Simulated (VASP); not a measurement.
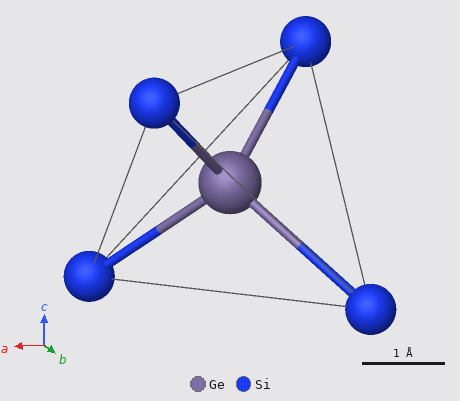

Coordination of Ge in SiGe (F-43m). Shape measures S are computed against regular polyhedra or, for capped shapes, the nearer of the equal-edge and equal-bond forms. Origin: a cell listed in the Materials Project, as set up for an electronic-structure calculation.

Name the coordination polyhedron and say how regular it is.

Answer. GeSi4: an essentially ideal tetrahedron (coordination number 4, S = 0.00; next best see-saw, S = 9.8).

Does the central atom sit at the centroid of its ligands?

Answer. Yes, to within 0.01 Å; the site symmetry is -43m.

How long are the bonds?

Answer. 4 × Ge–Si 2.40 Å. The next neighbour, not counted, lies at 3.92 Å.

Time and hardware: the PBE single point behind this (2 atoms in its input) needed 11 s of wall time on one MPI rank of AMD EPYC 9R45 (Zen 5). The host was shared with other jobs, which can slow a run.
